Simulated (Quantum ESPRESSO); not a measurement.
# Single-point calculation, with input and output: MgO

MgO (2 atoms in the cell), computed with Kohn-Sham DFT of a periodic cell, LDA, JTH 2.0 LDA, no spin polarisation (Quantum ESPRESSO 7.5).

The structure derives from a Materials Project entry.

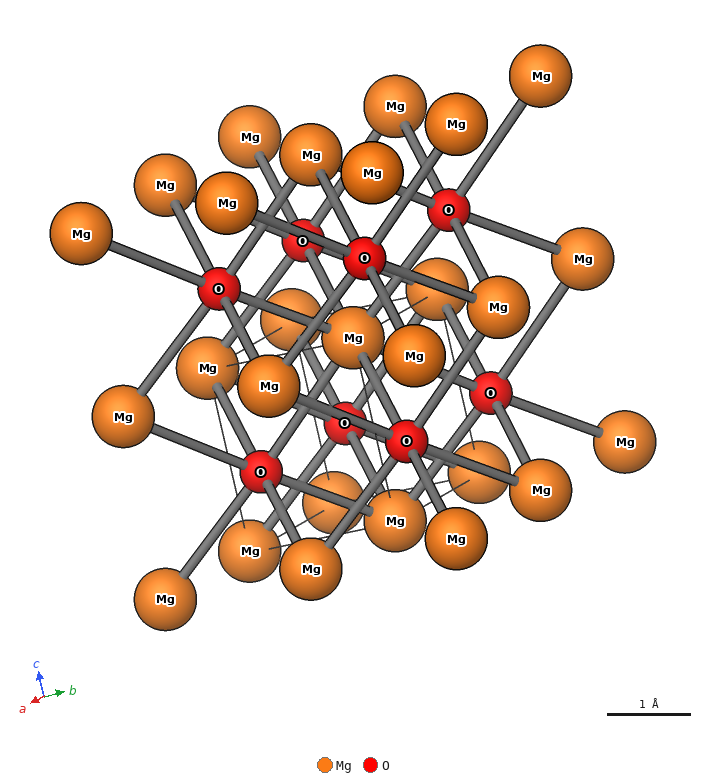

Fig. 1: The structure as given in the input (ball-and-stick view of the cell of the calculation, repeated 2 × 2 × 2, seen slightly off an axis).

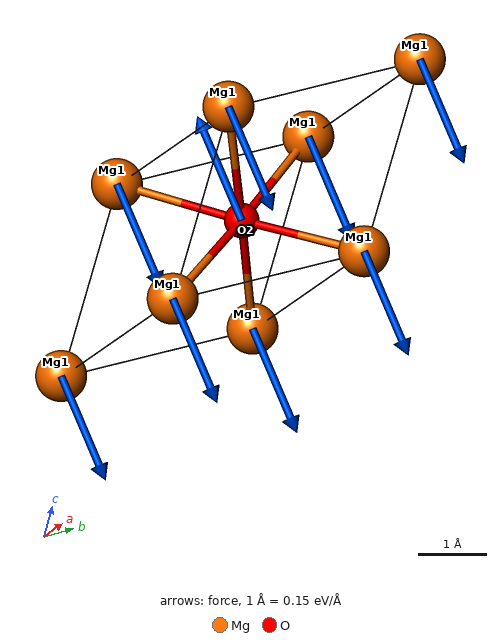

Fig. 2: Forces on the atoms as blue arrows (ball-and-stick view of the cell of the calculation, seen at an oblique angle; atoms are numbered from 1 in the order of the input). The largest act on Mg1 (0.25 eV/Å); O2 (0.25 eV/Å). The geometry is not a stationary point of this energy.

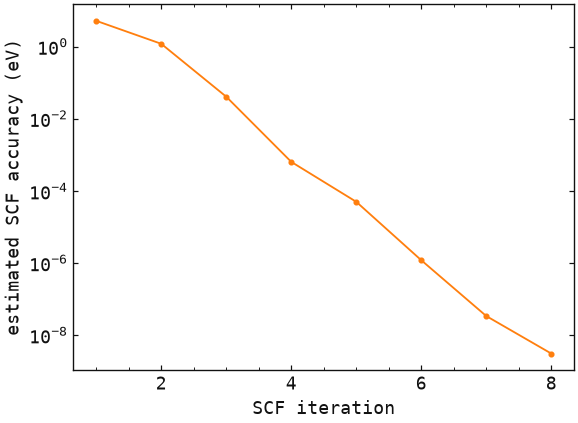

Fig. 3: Convergence of the self-consistent field: estimated SCF accuracy against the iteration. The field takes 8 iterations in all.

The input and output of the run follow.

## Input file
```
&CONTROL
  calculation = 'scf'
  prefix = 'pwscf'
  outdir = './tmp'
  pseudo_dir = './pseudo'
  tprnfor = .true.
  tstress = .true.
  disk_io = 'nowf'
/
&SYSTEM
  ibrav = 0
  nat = 2
  ntyp = 2
  ecutwfc = 43
  ecutrho = 344
  nbnd = 14
  occupations = 'smearing'
  smearing = 'mp'
  degauss = 0.00734986
/
&ELECTRONS
  conv_thr = 4d-10
  electron_maxstep = 120
  mixing_beta = 0.5
/
ATOMIC_SPECIES
Mg    24.3050 Mg.LDA_PW-JTH.UPF
O     15.9990 O.LDA_PW-JTH.UPF
CELL_PARAMETERS angstrom
   0.0000000000    2.0970013927    2.0970013927
   2.0970013927    0.0000000000    2.0970013927
   2.0970013927    2.0970013927    0.0000000000
ATOMIC_POSITIONS crystal
Mg    -0.0035920000   -0.0040530000    0.0095850000
O      0.4991780000    0.5060980000    0.4910500000
K_POINTS automatic
11 11 11 0 0 0
```

Command:
```bash
OMP_NUM_THREADS=1 pw.x -in pw.in > pw.out
```

## What the program printed
```
This program is part of the open-source Quantum ESPRESSO suite
     for quantum simulation of materials; please cite
         "P. Giannozzi et al., J. Phys.:Condens. Matter 21 395502 (2009);
         "P. Giannozzi et al., J. Phys.:Condens. Matter 29 465901 (2017);
         "P. Giannozzi et al., J. Chem. Phys. 152 154105 (2020);
          URL
     in publications or presentations arising from this work. More details at

     file Mg.LDA_PW-JTH.UPF: wavefunction(s)  3P renormalized
     file O.LDA_PW-JTH.UPF: wavefunction(s)  0S 2P 0P renormalized

     G-vector sticks info
     --------------------
     sticks:   dense  smooth     PW     G-vecs:    dense   smooth      PW
     Sum         745     367    121                13443     4693     941

     Using Slab Decomposition

     bravais-lattice index     =            0
     lattice parameter (alat)  =       5.6042  a.u.
     unit-cell volume          =     124.4580 (a.u.)^3
     number of atoms/cell      =            2
     number of atomic types    =            2
     number of electrons       =        16.00
     number of Kohn-Sham states=           14
     kinetic-energy cutoff     =      43.0000  Ry
     charge density cutoff     =     344.0000  Ry
     scf convergence threshold =      4.0E-10
     mixing beta               =       0.5000
     number of iterations used =            8  plain     mixing
     Exchange-correlation= SLA PW NOGX NOGC
                           (   1   4   0   0   0   0   0)

     celldm(1)=   5.604187  celldm(2)=   0.000000  celldm(3)=   0.000000
     celldm(4)=   0.000000  celldm(5)=   0.000000  celldm(6)=   0.000000

     crystal axes: (cart. coord. in units of alat)
               a(1) = (   0.000000   0.707107   0.707107 )
               a(2) = (   0.707107   0.000000   0.707107 )
               a(3) = (   0.707107   0.707107   0.000000 )

     reciprocal axes: (cart. coord. in units 2 pi/alat)
               b(1) = ( -0.707107  0.707107  0.707107 )
               b(2) = (  0.707107 -0.707107  0.707107 )
               b(3) = (  0.707107  0.707107 -0.707107 )

     PseudoPot. # 1 for Mg read from file:
     Mg.LDA_PW-JTH.UPF
     Pseudo is Projector augmented-wave + core cor, Zval = 10.0
     Generated using ATOMPAW code
     Shape of augmentation charge: SINC**2
     Using radial grid of  976 points,  4 beta functions with:
                l(1) =   0
                l(2) =   0
                l(3) =   1
                l(4) =   1
     Q(r) pseudized with 0 coefficients

     PseudoPot. # 2 for O  read from file:
     O.LDA_PW-JTH.UPF
     Pseudo is Projector augmented-wave + core cor, Zval =  6.0
     Generated using ATOMPAW code
     Shape of augmentation charge: SINC**2
     Using radial grid of  943 points,  4 beta functions with:
                l(1) =   0
                l(2) =   0
                l(3) =   1
                l(4) =   1
     Q(r) pseudized with 0 coefficients

     atomic species   valence    mass     pseudopotential
     Mg               10.00    24.30500     Mg( 1.00)
     O                 6.00    15.99900     O ( 1.00)

     No symmetry found

   Cartesian axes

     site n.     atom                  positions (alat units)
         1        Mg     tau(   1) = (   0.0039117   0.0042377  -0.0054058  )
         2        O      tau(   2) = (   0.7050901   0.7001969   0.7108375  )

     number of k points=   666  Methfessel-Paxton smearing, width (Ry)=  0.0073

     Number of k-points >= 100: set verbosity='high' to print them.

     Dense  grid:    13443 G-vectors     FFT dimensions: (  36,  36,  36)

     Smooth grid:     4693 G-vectors     FFT dimensions: (  24,  24,  24)

     Initial potential from superposition of free atoms

     starting charge      15.9992, renormalised to      16.0000
     Starting wfcs are   16 randomized atomic wfcs

     Self-consistent Calculation

     iteration #  1     ecut=    43.00 Ry     beta= 0.50
     Davidson diagonalization with overlap
     ethr =  1.00E-02,  avg # of iterations =  4.4

     total energy              =    -180.61300985 Ry
     estimated scf accuracy    <       0.38513252 Ry

     iteration #  2     ecut=    43.00 Ry     beta= 0.50
     Davidson diagonalization with overlap
     ethr =  2.41E-03,  avg # of iterations =  2.0

     total energy              =    -180.72721547 Ry
     estimated scf accuracy    <       0.09022434 Ry

     iteration #  3     ecut=    43.00 Ry     beta= 0.50
     Davidson diagonalization with overlap
     ethr =  5.64E-04,  avg # of iterations =  2.1

     total energy              =    -180.74238388 Ry
     estimated scf accuracy    <       0.00304574 Ry

     iteration #  4     ecut=    43.00 Ry     beta= 0.50
     Davidson diagonalization with overlap
     ethr =  1.90E-05,  avg # of iterations =  2.8

     total energy              =    -180.74254522 Ry
     estimated scf accuracy    <       0.00004723 Ry

     iteration #  5     ecut=    43.00 Ry     beta= 0.50
     Davidson diagonalization with overlap
     ethr =  2.95E-07,  avg # of iterations =  2.4

     total energy              =    -180.74254538 Ry
     estimated scf accuracy    <       0.00000370 Ry

     iteration #  6     ecut=    43.00 Ry     beta= 0.50
     Davidson diagonalization with overlap
     ethr =  2.31E-08,  avg # of iterations =  1.7

     total energy              =    -180.74254557 Ry
     estimated scf accuracy    <       0.00000009 Ry

     iteration #  7     ecut=    43.00 Ry     beta= 0.50
     Davidson diagonalization with overlap
     ethr =  5.92E-10,  avg # of iterations =  1.1

     total energy              =    -180.74254558 Ry
     estimated scf accuracy    <          2.5E-09 Ry

     iteration #  8     ecut=    43.00 Ry     beta= 0.50
     Davidson diagonalization with overlap
     ethr =  1.57E-11,  avg # of iterations =  2.0

     End of self-consistent calculation

     Number of k-points >= 100: set verbosity='high' to print the bands.

     the Fermi energy is    11.4049 ev

!    total energy              =    -180.74254558 Ry
     total all-electron energy =      -180.742546 Ry
     estimated scf accuracy    <          2.3E-10 Ry
     smearing contrib. (-TS)   =       0.00000000 Ry
     internal energy E=F+TS    =    -180.74254558 Ry

     The total energy is F=E-TS. E is the sum of the following terms:
     one-electron contribution =     -88.72641794 Ry
     hartree contribution      =      28.84022773 Ry
     xc contribution           =     -20.24541625 Ry
     ewald contribution        =     -95.15937297 Ry
     one-center paw contrib.   =      -5.45156615 Ry

     convergence has been achieved in   8 iterations

     Forces acting on atoms (cartesian axes, Ry/au):

     atom    1 type  1   force =    -0.00372514   -0.00706882    0.00576941
     atom    2 type  2   force =     0.00372514    0.00706882   -0.00576941

     Total force =     0.013938     Total SCF correction =     0.000026

     Computing stress (Cartesian axis) and pressure

          total   stress  (Ry/bohr**3)                   (kbar)     P=      -30.13
  -0.00021512  -0.00000234   0.00000193          -31.65       -0.34        0.28
  -0.00000234  -0.00019512   0.00000362           -0.34      -28.70        0.53
   0.00000193   0.00000362  -0.00020429            0.28        0.53      -30.05

=------------------------------------------------------------------------------=
   JOB DONE.
=------------------------------------------------------------------------------=
```

## Results in brief

- outcome: converged
- space group (tolerance 0.01 Å): Cm (8)
- electrons treated: 16
- free energy: −2459.1276 eV
- Fermi energy: 11.405 eV
- gap on the k-point mesh: 4.78 eV
- pressure: −3.01 GPa
- largest force (length of the vector): 0.253 eV/Å
- hardware: 1 thread of Arm Neoverse V1, 24 GiB of memory available, shared host
- wall time: 63 s
- peak memory: 0.12 GiB
